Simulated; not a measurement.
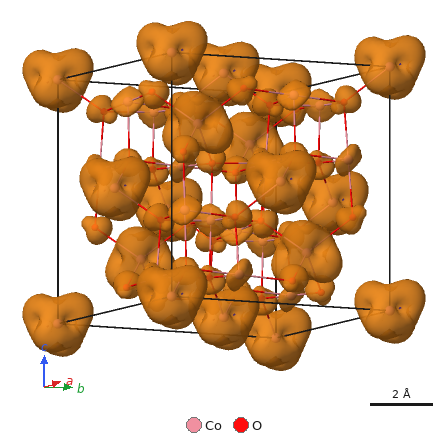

Co3O4. Isosurfaces of the spin density (up minus down) at +0.04 (orange) and −0.04 e/Å³ (purple), seen at an oblique angle. Sticks mark near contacts.

Space group Fd-3m (the run itself found I41/amd); a cell that goes back to a database of computed crystals (as listed there, or changed since), not necessarily the ambient phase; the program warned that a lower state may break the symmetry and this state isn't the lowest known; spin-polarised.

Method: DFT r2SCAN, scalar-relativistic, plane waves, PAW.

Core electrons are frozen (PAW), and the valence fields are smoothed inside the atomic spheres.

Co3O4, 56 atoms, a = 8.05 Å, b = 8.05 Å, c = 8.04 Å, α = 90.00°, β = 90.00°, γ = 90.00°.

Describe the spin distribution.

Answer. The largest spin moments sit on Co: +2.4 μB (×8) in one cell of 56 atoms, with smaller moments on other sites: Co (up to +0.05 μB) and O (up to +0.06 μB): parallel moments (a ferromagnetic arrangement) in this solution. The cell of the calculation (14 atoms) carries 6.0 μB of net spin moment.

The r2SCAN single point behind this (14 atoms in its input) took 3.4 min of wall time on 4 threads of Intel Xeon Platinum 8259CL (Skylake/Cascade Lake), with a peak memory of 2.9 GiB. The host was shared with other jobs. The program was a development build.
